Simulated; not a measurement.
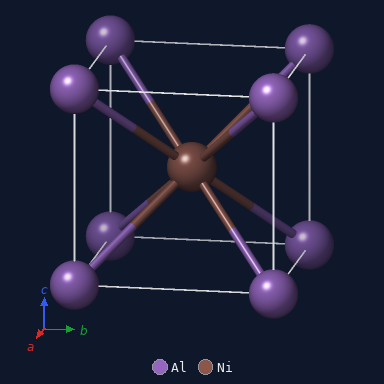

System: AlNi, space group Pm-3m (No. 221). The picture shows the conventional cell.

The given structure:
```xyz
2
Lattice="2.8931 0.0000 0.0000 0.0000 2.8931 0.0000 0.0000 0.0000 2.8931" Properties=species:S:1:pos:R:3 pbc="T T T"
Al    0.0000    0.0000    0.0000
Ni    1.4465    1.4465    1.4465
```

Calculation: third-order Birch-Murnaghan fit to density functional energies at scaled volumes of the given relaxed cell, shape and atoms relaxed at each volume (as far as symmetry leaves them free); energies count from the fitted minimum; plane waves with PAW datasets, Γ-centred k mesh. Level: PBE, no spin polarisation.

wave cutoff 420 eV; k mesh 14×14×14; occupations Gaussian; smearing width 0.1 eV.

Predict the energy above the minimum and pressure against volume. The volume takes the values 11.381, 11.744, 12.107, 12.471, 12.834 Å³/atom.

A third-order Birch–Murnaghan fit gives V0 = 12.11 Å³/atom, B0 = 159 GPa and B′ = 4.3. The energy above the minimum is 24.3 meV/atom at volume 11.381 Å³/atom and 19.5 meV/atom at 12.834 Å³/atom; the lowest computed point is at volume 12.107 Å³/atom (0.0 meV/atom). The pressure falls from 11.30 GPa at volume 11.381 Å³/atom to −8.16 GPa at 12.834 Å³/atom, and changes sign near 12.11 Å³/atom. The solid is metallic at every point.

```tsv
volume (Å³/atom)	energy above the minimum (meV/atom)	pressure (GPa)
11.381	24.3	11.30
11.744	5.8	5.21
12.107	0.0	0.02
12.471	5.1	-4.40
12.834	19.5	-8.16
```

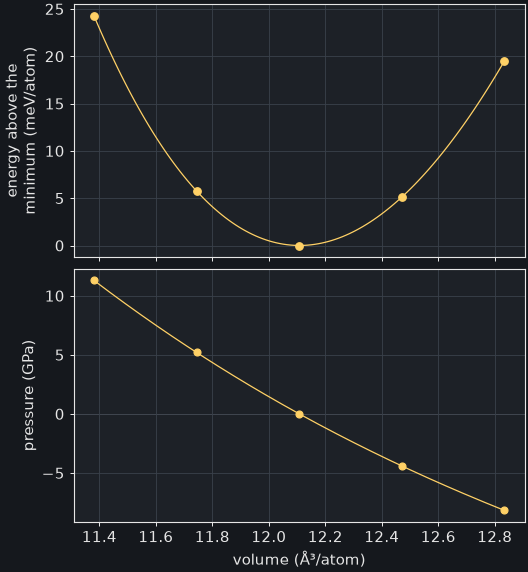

Note: no spin polarisation, a magnetic state may lie lower.

Wall-clock times with 2 atoms in the input, where recorded: PBE single point (4 runs), 2.5 to 3.4 s each; PBE cell relaxation, 9.8 s. They ran on one thread of Intel Xeon Platinum 8375C (Ice Lake). Launch command: `dft run input.yaml --threads 1 --pin off --max-ram 2560MiB --backend cpu --events-out ev --progress --plain --runs-dir out`. This isn't a like-for-like benchmark. The hosts were shared, and the program was a development build.
